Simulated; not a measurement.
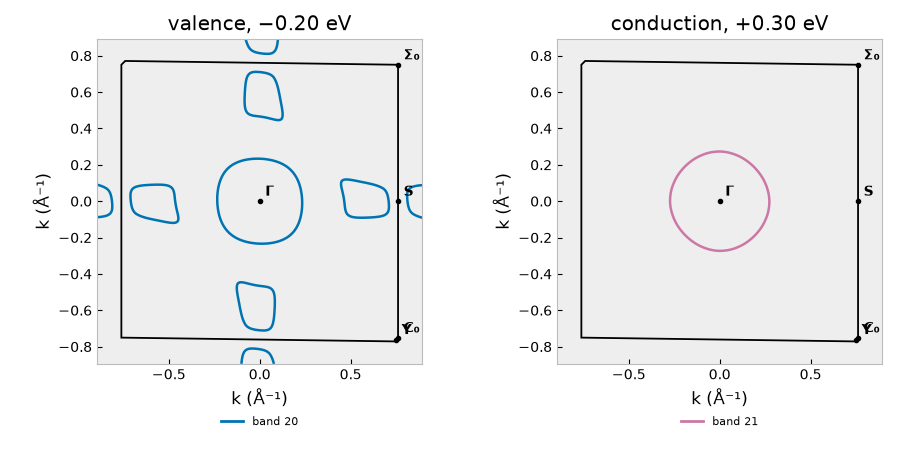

A single layer of PbS (space group of the slab cell Cmme): constant-energy contours at both band edges (energies from each edge).

Computed with an electronic-structure code, DFT PBE, scalar-relativistic, plane waves, PAW; levels and slopes on a dense k mesh at the converged density. No spin polarisation. k mesh for the levels: 44×44×1. Cell and positions as given, without relaxation (largest force 0.4 eV/Å).

Masses come from a second pass at points close to the extrema; at the energies drawn a band may no longer be parabolic.

### What kind of gap has this crystal, and what size does the calculation give?

The gap is indirect, 1.29 eV at this level of theory (semilocal functionals give gaps that are too small, and can reorder valleys that lie close). It is nearly direct: the smallest vertical gap, at Γ, is only 1.31 eV, so the kind of gap isn't settled at this level. Another valley lies within 0.05 eV of an edge.

### Give the valleys and their effective masses.

Valence band (extrema up to 0.20 eV from the edge): four equivalent maxima on the Γ–S line, principal masses 0.16 and 0.26 mₑ; one maximum at Γ, 0.03 eV below the edge, principal masses 1.21 and 1.29 mₑ. Band 20 forms the valence edge.
Conduction band (extrema up to 0.30 eV from the edge): one minimum at Γ, mass 0.95 mₑ in all directions. Band 21 forms the conduction edge.

Spin-orbit coupling, left out here, can change the gap, its kind, the place of the band edges and the masses, since the compound holds Pb.

The run behind this (4 atoms in its input) took 3.4 min of wall time on one thread of Arm Neoverse V1, with a peak memory of 1.8 GiB. Launch command: `dft run input.yaml --threads 1 --pin off --max-ram 3072MiB --backend cpu --events-out ev --progress --plain --runs-dir out`. The host was shared, and the program was a development build.
